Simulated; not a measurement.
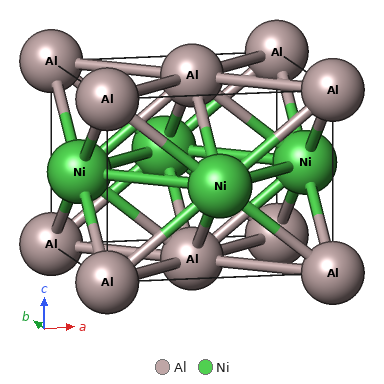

System: AlNi, space group Cmmm (No. 65). The picture shows the conventional cell.

The cell holds 2 atoms.

Method: volume and cell lengths of one structure relaxed by several density functionals; plane waves with PAW datasets, Γ-centred k mesh. All runs: no spin polarisation.

- occupations: Gaussian
- smearing width: 0.1 eV

The space group named is that of the starting cell.

Describe the result: the volume by functional. The cases: PBE; PBEsol; PBE+D3(BJ).

PBE+D3(BJ) gives 11.663 Å³/atom, PBEsol 11.724 Å³/atom and PBE 12.107 Å³/atom.

```json
{"functional": "PBE", "volume (Å³/atom)": "12.107"}
{"functional": "PBEsol", "volume (Å³/atom)": "11.724"}
{"functional": "PBE+D3(BJ)", "volume (Å³/atom)": "11.663"}
```

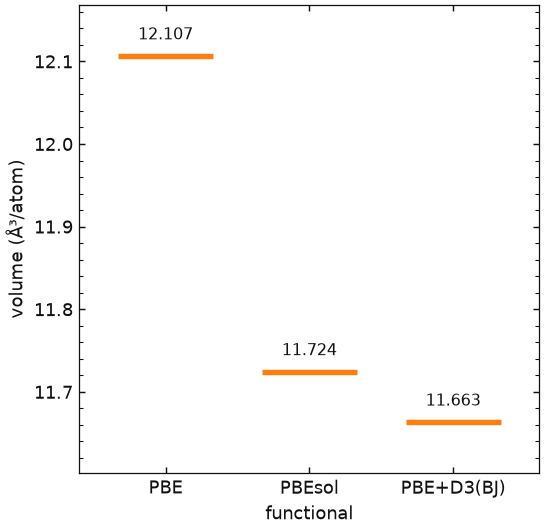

Note: no spin polarisation, a magnetic state may lie lower; structure snapped to symmetry.

Cost: 3 of the runs behind this (inputs of 2 atoms) took 37 to 80 s of wall time each, on one thread of Arm Neoverse V1 or Arm Neoverse V2. The hosts were shared, and the program was a development build.
